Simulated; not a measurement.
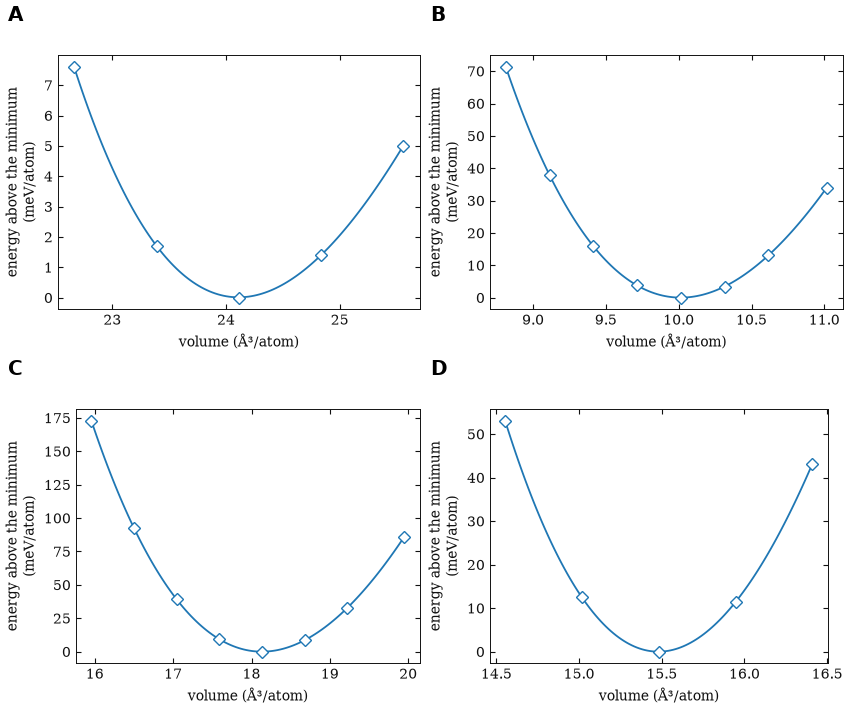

Each panel shows the energy above the minimum against volume for one of these solids: MgO₂, R-3m (No. 166); Nb, Fm-3m (No. 225); Se, P3_221 (No. 154); TaRu, P4/mmm (No. 123).

Computed with an electronic-structure code: third-order Birch-Murnaghan fit to density functional energies at scaled volumes of the given relaxed cell, shape and atoms relaxed at each volume; energies count from the fitted minimum; plane waves with PAW datasets, Γ-centred k mesh. Level: PBEsol, no spin polarisation.

Question: Which panel belongs to which solid?

Answer: A is Se (energy above the minimum from 0.0 meV/atom to 7.6 meV/atom, V0 24.11 Å³/atom, B0 22.6 GPa); B is MgO₂ (energy above the minimum from 0.0 meV/atom to 71.3 meV/atom, V0 10.01 Å³/atom, B0 128 GPa); C is Nb (energy above the minimum from 0.0 meV/atom to 172.7 meV/atom, V0 18.13 Å³/atom, B0 175 GPa); D is TaRu (energy above the minimum from 0.0 meV/atom to 53.0 meV/atom, V0 15.48 Å³/atom, B0 274 GPa).

For Se, limits of the calculation: a crossing between the sampled k points may be missed; pressure derivative unusual.

Time and hardware: 26 of the runs behind this needed 1 s to 2.2 min of wall time each (median 27 s), on 1 to 4 threads of various Arm Neoverse and Intel Xeon processors. The hosts were shared, so the times are rough. The program was a development build.
